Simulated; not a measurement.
Run report: Al$_{8}$H, geometry relaxation (part 2 of 2)

The same run, continued: Al$_{8}$H (slab, 9 atoms in the cell); DFT PBEsol, scalar-relativistic, plane waves, PAW, no spin polarisation; cutoff 420 eV, 12×12×1 k-mesh, Gaussian smearing of 0.1 eV. The structure derives from a Materials Project entry. The input holds or restrains some coordinates. It belongs to a series of runs on one base structure; here: H put at a top Al site.

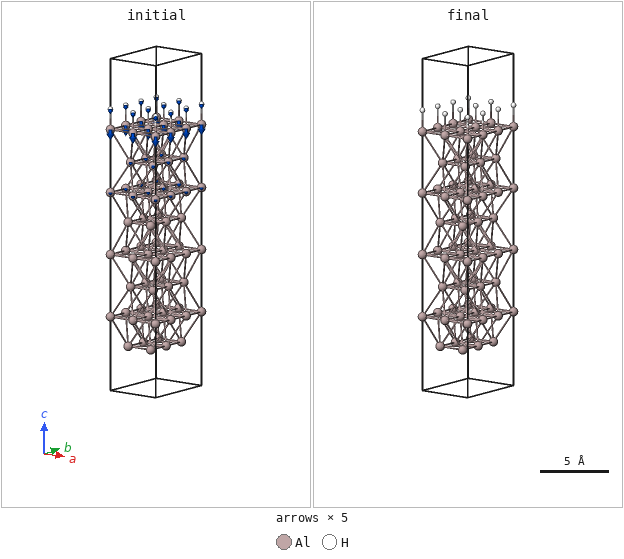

Before (left) and after (right) the restrained relaxation, at one scale (ball-and-stick view of the 2 × 3 repeat of the cell, with the vacuum cut short, seen slightly off an axis). The blue arrows give the displacements, magnified 5 times. The atom that moves furthest is Al8 (0.16 Å). Largest moves by element: Al 0.16 Å, H 0.07 Å. The cell stays as it was. Distances before and after: Al7–Al8 2.887 → 2.795 Å, Al8–H9 1.520 → 1.612 Å, Al5–Al6 2.857 → 2.836 Å, Al4–Al5 2.833 → 2.814 Å. The energy falls by 8.0 meV per atom in 3 geometry steps. Largest force component left free by the constraints: 1.5 eV/Å at the start, 0.0019 eV/Å at the end. (Atoms are counted from 1 in the order of the input.)

```
WARN: The output density's exchange-correlation potential varies sharply where the density is thin. Do not read a vacuum level from v_tot or v_xc, or from such a field of the output density. On a cell that repeats whose density bears no net charge and no dipole along the vacuum's axis use v_es (v_loc + v_h of the components); under efield.dipole_correction with no amplitude use v_es + v_field, which holds any external_charges[].barrier, or the levels of the report's work_function block, which leave it out; under a non-zero efield.amplitude the vacuum is tilted and has no level; on a cell that repeats and bears such a dipole with no correction it is tilted too, and efield.dipole_correction with no amplitude gives each side of its ramp a level where efield: is served; in a cell that repeats whose density bears a net charge (total_charge, or a fill off its count) it is curved and has none; of a slab under crystal.periodic whose density bears no net charge use v_es, which has a level on each side, short of where the two are joined; of another it falls or rises all the way out and has none; of a slab beside external_charges read slab_vacuum_level instead, which it has where they leave it neutral. The grid or the basis barely resolves most such structure, and the values can differ between equally converged runs; as a rule a tighter scf.convergence.dr2_threshold does not remove it. Where the density itself ripples (under the LDA too) a higher basis.ecutwfc lessens it. The files hold the spikes' plane waves up to the density's cutoff. Files: v_tot_of_output_density and the like, and their columns of v_z.tsv (output.write_potential); v_xc_of_output_density and the like, and their columns of v_comp_z.tsv (output.write_potential_components). Measured: with its Gaussian average of σ = 0.25 Å subtracted twice, the exchange-correlation potential is over 0.1 eV at 3 of the grid points where the equally averaged density (valence and model cores) is under 1e-3 e/Å³, and 0.113 eV at the most among them, at an averaged density of 4.2e-8 e/Å³. See output.write_potential in the manual, Limitations
SCF converged after 7 iterations
Free energy (F): -4210.708783 eV
Harris-Foulkes:  -4210.708783 eV  (|F-HF|=4.82e-9)
Internal energy: -4210.694959 eV  (E = F + TS)
E sigma→0 (E₀):  -4210.701871 eV
Entropy (-TS):   -0.013824 eV (-1.536 meV/atom)
Fermi energy:    1.943723 eV
Dipole field:    D = -0.047092 V/Å  (p = -0.064027 e·Å, saw-weighted, corrected)
Work function:   Φ+ = 5.7841 eV   Φ− = 4.1210 eV
Levels:          The Fermi level and band energies are counted from a zero that moves with the ramp; work functions are not
--- Per-component energies (eV) ---
  E_band       = -59.170192
  E_kinetic    = 195.546835
  E_local      = -9772.189901  (includes V_loc(G=0)·N_el)
  E_nonlocal   = 85.327269
  E_hartree    = 4852.896913
  E_xc         = -323.055520
  E_vxc        = -243.368376  (∫ρ·V_xc dr)
  E_paw        = -3638.447945  (= ΣΔE_a)
  E_vpaw       = -29.778700  (= ΣTr[D̂ρ^β])
  E_aug_tail   = -0.001100  (compensation charges beyond the density's cutoff)
  E_efield     = 0.001508  (sawtooth field / dipole correction)
  E_vefield    = -0.503973  (∫n·V_field dr)
  E_ewald      = 4389.073869
  E_core_change = 0.153112  (= ΣΔE_core)
  E_smearing   = -0.013824  (= −TS)
  E_closure    = 0.000000  (closes the sum)
  Σ components = -4210.708783   (vs F -4210.708783, Δ=0.00e0)
--- Forces (eV/Å), atoms counted from 1 ---
  atom   1  Al     0.00000000     0.00000000    -0.01114493
  atom   2  Al     0.00000000     0.00000000     0.03901751
  atom   3  Al     0.00000000    -0.00000000    -0.03385923
  atom   4  Al    -0.00000000    -0.00000000     0.00140831
  atom   5  Al     0.00000000     0.00000000     0.00170588
  atom   6  Al     0.00000000    -0.00000000     0.00129247
  atom   7  Al     0.00000000     0.00000000     0.00004478
  atom   8  Al     0.00000000     0.00000000    -0.00041564
  atom   9  H      0.00000000     0.00000000     0.00194759
  max |Σ_I F_I| component: 3.26e-6 eV/Å
--- Band table (eV; the first three rows and the last of 19) ---
  k-point 0: bands = ["-9.2092", "-8.9022", "-8.4674", "-7.7871", "-6.9555", "-5.9584", "-4.8773", "-3.6522", "-2.4110", "-0.8767", "0.6919", "2.3706", "4.0495", "5.4960", "6.3468", "7.1644", "7.5323", "8.5111", "8.7162", "10.1352", "10.4459", "12.0558"]
  k-point 1: bands = ["-9.0392", "-8.7326", "-8.2984", "-7.6189", "-6.7885", "-5.7930", "-4.7143", "-3.4926", "-2.2559", "-0.7234", "0.8417", "2.5168", "4.1949", "5.6478", "6.5029", "7.3218", "7.6870", "8.6365", "8.8643", "10.1290", "10.2034", "10.4923"]
  k-point 2: bands = ["-8.5306", "-8.2251", "-7.7926", "-7.1156", "-6.2887", "-5.2987", "-4.2277", "-3.0177", "-1.7934", "-0.2701", "1.2813", "2.9398", "4.6065", "6.0355", "6.8004", "7.2571", "7.3308", "7.6901", "7.8606", "8.1596", "8.4392", "9.0631"]
  k-point 18: bands = ["-1.4254", "-1.2471", "-1.2448", "-1.1934", "-0.9753", "-0.9400", "-0.8512", "-0.5766", "-0.5405", "-0.2140", "-0.0602", "-0.0347", "0.0870", "0.9707", "1.0661", "1.4989", "1.6153", "2.2290", "2.4805", "3.2602", "3.5716", "3.6019"]
--- Relaxed structure (4 steps of the walk, 4 accepted, 0 SCFs on fresh bases) ---
  F+E_penalty+E_count = -4210.70878317 eV   max|allowed force component| = 1.948e-3 eV/Å
  atoms:
    - { symbol: Al, position: [0.33333333333333326, 0.6666666666666666, 0.24069936559999996] }
    - { symbol: Al, position: [0.0, 0.0, 0.30669452619999993] }
    - { symbol: Al, position: [0.6666666666666667, 0.33333333333333326, 0.37268968669999997] }
    - { symbol: Al, position: [0.0, 0.0, 0.43868484729999996] }
    - { symbol: Al, position: [0.33333333333333326, 0.6666666666666666, 0.50349765520667] }
    - { symbol: Al, position: [-2.542993892308025e-18, -7.265696835165748e-19, 0.569071766727471] }
    - { symbol: Al, position: [0.6666666666666667, 0.33333333333333326, 0.6353367871131124] }
    - { symbol: Al, position: [-8.68557323116522e-18, -2.4815923517614943e-18, 0.6994662512066225] }
    - { symbol: H, position: [-3.818514016217483e-18, -1.0910040046335667e-18, 0.7451226029191977] }
```

Trajectory as extended XYZ (Å, eV, eV/Å), 4 frames, from step=1 to step=4:
```
9
Lattice="2.8363 0.0000 0.0000 -1.4181 2.4563 0.0000 0.0000 0.0000 35.3138" Properties=species:S:1:pos:R:3:forces:R:3 step=1 energy=-4210.63698
Al    0.0000    1.6375    8.5000    0.0000   0.0000  -0.0032
Al    0.0000    0.0000   10.8305    0.0000   0.0000   0.0371
Al    1.4181    0.8188   13.1611    0.0000   0.0000  -0.0331
Al    0.0000    0.0000   15.4916    0.0000   0.0000   0.0515
Al    0.0000    1.6375   17.8037    0.0000   0.0000   0.0229
Al    0.0000    0.0000   20.1443    0.0000   0.0000  -0.0758
Al    1.4181    0.8188   22.4875    0.0000   0.0000   0.2512
Al    0.0000    0.0000   24.8655    0.0000   0.0000  -1.5245
H     0.0000    0.0000   26.3855    0.0000   0.0000   1.2739
9
Lattice="2.8363 0.0000 0.0000 -1.4181 2.4563 0.0000 0.0000 0.0000 35.3138" Properties=species:S:1:pos:R:3:forces:R:3 step=2 energy=-4210.70162
Al    0.0000    1.6375    8.5000    0.0000   0.0000  -0.0114
Al    0.0000    0.0000   10.8305    0.0000   0.0000   0.0402
Al    1.4181    0.8188   13.1611    0.0000   0.0000  -0.0366
Al    0.0000    0.0000   15.4916    0.0000   0.0000   0.0444
Al    0.0000    1.6375   17.7941    0.0000   0.0000  -0.0337
Al    0.0000    0.0000   20.1116    0.0000   0.0000   0.0370
Al    1.4181    0.8188   22.4692    0.0000   0.0000  -0.1069
Al    0.0000    0.0000   24.7093    0.0000   0.0000  -0.3072
H     0.0000    0.0000   26.2903    0.0000   0.0000   0.3740
9
Lattice="2.8363 0.0000 0.0000 -1.4181 2.4563 0.0000 0.0000 0.0000 35.3138" Properties=species:S:1:pos:R:3:forces:R:3 step=3 energy=-4210.70833
Al    0.0000    1.6375    8.5000    0.0000   0.0000  -0.0119
Al    0.0000    0.0000   10.8305    0.0000   0.0000   0.0387
Al    1.4181    0.8188   13.1611    0.0000   0.0000  -0.0314
Al    0.0000    0.0000   15.4916    0.0000   0.0000  -0.0241
Al    0.0000    1.6375   17.7723    0.0000   0.0000   0.0229
Al    0.0000    0.0000   20.0876    0.0000   0.0000  -0.0299
Al    1.4181    0.8188   22.4143    0.0000   0.0000   0.0546
Al    0.0000    0.0000   24.6866    0.0000   0.0000  -0.0139
H     0.0000    0.0000   26.2997    0.0000   0.0000  -0.0050
9
Lattice="2.8363 0.0000 0.0000 -1.4181 2.4563 0.0000 0.0000 0.0000 35.3138" Properties=species:S:1:pos:R:3:forces:R:3 step=4 energy=-4210.70878
Al    0.0000    1.6375    8.5000    0.0000   0.0000  -0.0111
Al    0.0000    0.0000   10.8305    0.0000   0.0000   0.0390
Al    1.4181    0.8188   13.1611    0.0000   0.0000  -0.0339
Al    0.0000    0.0000   15.4916    0.0000   0.0000   0.0014
Al    0.0000    1.6375   17.7804    0.0000   0.0000   0.0017
Al    0.0000    0.0000   20.0961    0.0000   0.0000   0.0013
Al    1.4181    0.8188   22.4361    0.0000   0.0000   0.0000
Al    0.0000    0.0000   24.7008    0.0000   0.0000  -0.0004
H     0.0000    0.0000   26.3131    0.0000   0.0000   0.0019
```

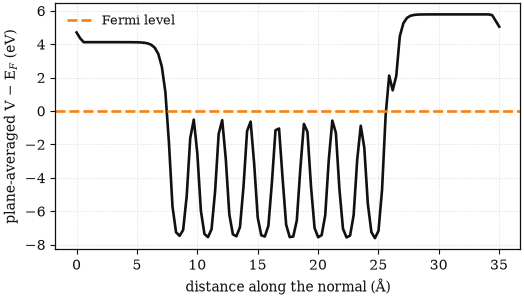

Plane average of the electrostatic potential energy of an electron across the cell, from the Fermi level. The vacuum level lies 5.78 eV above the Fermi level on the upper side and 4.12 eV on the lower.

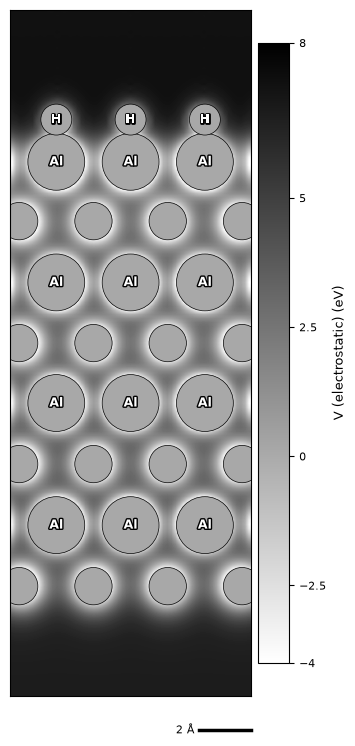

Electrostatic potential (local pseudopotential plus Hartree) felt by an electron on the (100) plane of the calculation cell, a cut from vacuum to vacuum. Grey discs, where drawn, cover atomic cores. Atoms in the plane: Al and H. The plotted fields are those of the smooth pseudo-waves, so they aren't physical inside the PAW spheres.

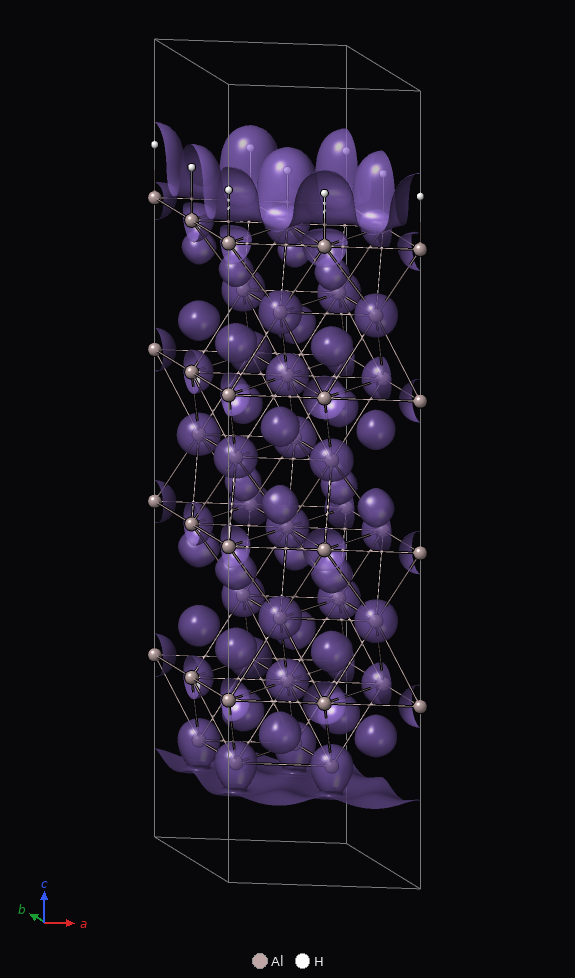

Isosurface of the valence electron density at 0.15 e/Å³ (purple), seen slightly off an axis. Sticks mark near contacts. At this value the density is joined into sheets; it holds about 85 % of the electrons treated as valence. On the grid the lowest density along these lines, outside the cores, is 0.37 e/Å³ (Al–H, 1.61 Å), 0.21 e/Å³ (Al–Al, 2.79 Å) and 0.21 e/Å³ (Al–Al, 2.84 Å).

The run was set up as follows.

Input:
```yaml
crystal:
  lattice:
    - [2.8362844922, 0.0, 0.0]
    - [-1.4181422461, 2.4562944226, 0.0]
    - [0.0, 0.0, 35.3137615421]
  atoms:
    - { symbol: Al, position: [0.3333333333, 0.6666666667, 0.2406993656] }
    - { symbol: Al, position: [0.0, 0.0, 0.3066945262] }
    - { symbol: Al, position: [0.6666666667, 0.3333333333, 0.3726896867] }
    - { symbol: Al, position: [0.0, 0.0, 0.4386848473] }
    - { symbol: Al, position: [0.3333333333, 0.6666666667, 0.5041562492] }
    - { symbol: Al, position: [0.0, 0.0, 0.5704373706] }
    - { symbol: Al, position: [0.6666666667, 0.3333333333, 0.6367922409] }
    - { symbol: Al, position: [0.0, 0.0, 0.7041304592] }
    - { symbol: H, position: [0.0, 0.0, 0.7471731692] }
basis:
  ecutwfc: 420
kpoints:
  mp_grid: { grid: [12, 12, 1] }
hamiltonian:
  xc: pbesol
scf:
  occupations: { method: gaussian, width: 0.1 }
output:
  forces: true
  eigenvalues: true
  write_density: true
  write_potential: true
  elf: true
  volumetric_format: npy
relax:
  adjacent_minimum: "off"
  f_tol: 0.03
  max_steps: 70
  constraints: [{ sites: [0, 1, 2, 3] }]
efield:
  axis: 3
  dipole_correction: true
  ramp_width: 0.04
```

Command:
```bash
dft run input.yaml --threads 2 --pin off --max-ram 5120MiB --backend cpu --events-out ev --progress --plain --runs-dir out
```

Key numbers:

| quantity | value |
| --- | --- |
| outcome | converged under the restraints of the input |
| electrons treated | 25 |
| free energy | −4210.7088 eV |
| work function, top face | 5.78 eV |
| work function, bottom face | 4.12 eV |
| Fermi energy | 1.944 eV |
| gap on the k-point mesh | none (metallic) |
| final volume | 246.02 Å³ |
| work function (upper face) | 5.78 eV |
| largest force (length of the vector) at the end, held atoms and coordinates included | 0.039 eV/Å |
| hardware | 2 threads of Intel Xeon @ 2.70GHz, 189 GiB of memory available, shared host |
| wall time | 30 s (CPU time 57 s) |
| peak memory | 0.49 GiB |

Remarks:

The program warns: the exchange-correlation potential is rough where the density is thin.
